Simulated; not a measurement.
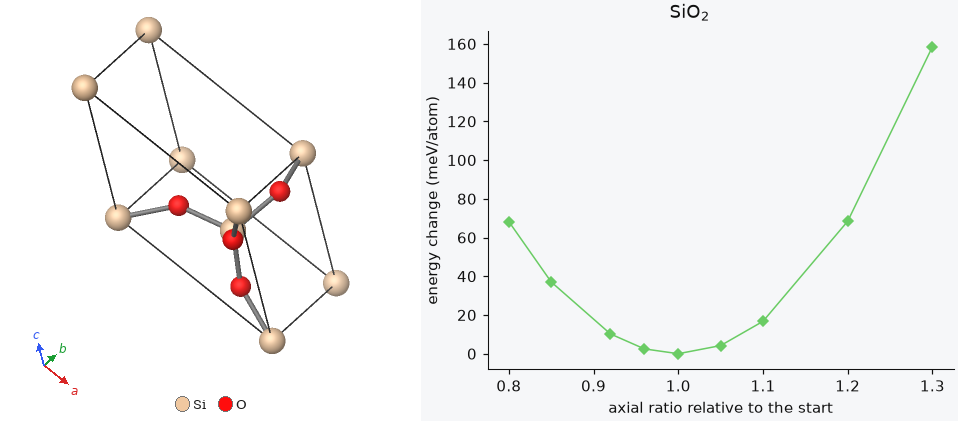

The figure shows the energy change against relative axial ratio for SiO₂, space group I-42d (No. 122). The cell is drawn beside the plot.

Starting cell:
```
CELL_PARAMETERS angstrom
-2.46250 2.46250 3.64367
2.46250 -2.46250 3.64367
2.46250 2.46250 -3.64367
ATOMIC_POSITIONS crystal
Si 0.00000 0.00000 0.00000
Si 0.75000 0.25000 0.50000
O 0.97428 0.62500 0.84928
O 0.37500 0.22428 0.34928
O 0.77572 0.12500 0.15072
O 0.87500 0.02572 0.65072
```

Method: deformation of a crystal at fixed volume, lengths along the axis scaled against those across it, fractional coordinates fixed, by plane-wave density functional theory with PAW datasets, free energies less that of the undisturbed cell, pressure positive in compression; scalar-relativistic. Level: LDA, no spin polarisation.

```json
{"setting": "wave cutoff", "value": "420 eV"}
{"setting": "k mesh", "value": "8×8×8"}
{"setting": "occupations", "value": "Gaussian"}
{"setting": "smearing width", "value": "0.05 eV"}
{"setting": "k shift", "value": "(0, 0, 0) (mesh steps)"}
{"setting": "start", "value": "relaxed"}
{"setting": "path", "value": "tetragonal"}
{"setting": "axis direction", "value": "(0, 0, 1) (Cartesian unit vector)"}
```

From this curve and the settings, what does the calculation give for the pressure and gap on the k mesh at the same points?

The pressure goes from −4.370 GPa at relative axial ratio 0.80 to −5.152 GPa at 1.30, not monotonically, with a high of −0.001 GPa at 1.00. The gap on the k mesh stays open and runs from 5.408 eV at relative axial ratio 0.80 to 4.650 eV at 1.30, with its largest value, 5.771 eV, at 0.96.

| axial ratio relative to the start | pressure (GPa) | gap on the k mesh (eV) |
| --- | --- | --- |
| 0.80 | −4.370 | 5.408 |
| 0.85 | −2.431 | 5.590 |
| 0.92 | −0.710 | 5.739 |
| 0.96 | −0.201 | 5.771 |
| 1.00 | −0.001 | 5.765 |
| 1.05 | −0.136 | 5.708 |
| 1.10 | −0.641 | 5.595 |
| 1.20 | −2.514 | 5.217 |
| 1.30 | −5.152 | 4.650 |

Note: the atomic fractions, and in a volume scan the shape, are frozen while scaling, which makes layered, chain and framework solids too stiff.

Time and hardware: 9 of the runs behind this (LDA single point; inputs of 6 atoms) took 4.4 to 5.2 s of wall time each (median 4.7 s), on one thread of Intel Xeon 6975P-C (Granite Rapids). Launch command: `dft run input.yaml --threads 1 --pin off --max-ram 2560MiB --backend cpu --events-out ev --progress --plain --runs-dir out`. The hosts were shared with other jobs. The program was a development build.
